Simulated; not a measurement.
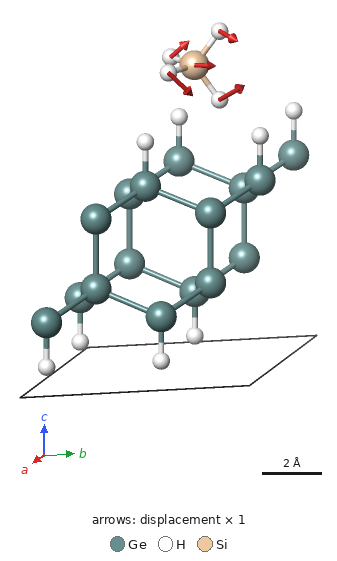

A constrained relaxation of a slab of composition SiGe16H12 (cut from the Fd-3m phase). The starting structure is drawn; red arrows show the displacements, at their true length.

A ball-and-stick model of the cell of the calculation, outlined in the plane, without the vacuum (origin shifted), seen slightly off an axis.

Case: 1 SiH4 a cell, flat, over a bridge H-H site. The slab is the (1 1 1) face of Ge with SiH4 on it. 8 atoms are held fixed.

Computed with DFT PBE+D3(BJ), scalar-relativistic, plane waves, PAW. Settings: plane-wave cutoff 420 eV; k-point mesh 3 × 3 × 1; occupations gaussian; smearing width 0.1 eV; no spin polarisation; dipole correction; atoms relaxed in a fixed cell; force threshold 0.04 eV/Å; at most 100 steps.

### Which element moves most?

Hydrogen: up to 1.27 Å, against 0.76 Å for silicon.

### Describe the change and its energy.

After 19 accepted moves (20 points after the start) the energy has fallen by 0.137 eV per cell of the calculation. The largest force component left free by the constraints goes from 0.24 to 0.029 eV/Å. 1 step only repeated the SCF at the same geometry. The forces were under the threshold at step 7 (counted from 0), but the run went on from there. The largest moves, 1.27 Å, are those of H atoms. Largest moves by element: H 1.27 Å, Si 0.76 Å, Ge 0.02 Å. The cell stays as it was. Among the contacts that change: H–Si 1.480 → 1.495 Å, Ge–Ge 2.448 → 2.437 Å, Ge–Ge 2.448 → 2.459 Å. Cost: 18 min on 4 threads of Arm Neoverse V1, with other jobs on the host, peak memory 4.5 GiB.

Limits of the set-up: the periodic images lie only 8.1 Å apart, so the values are limited by the cell's size.
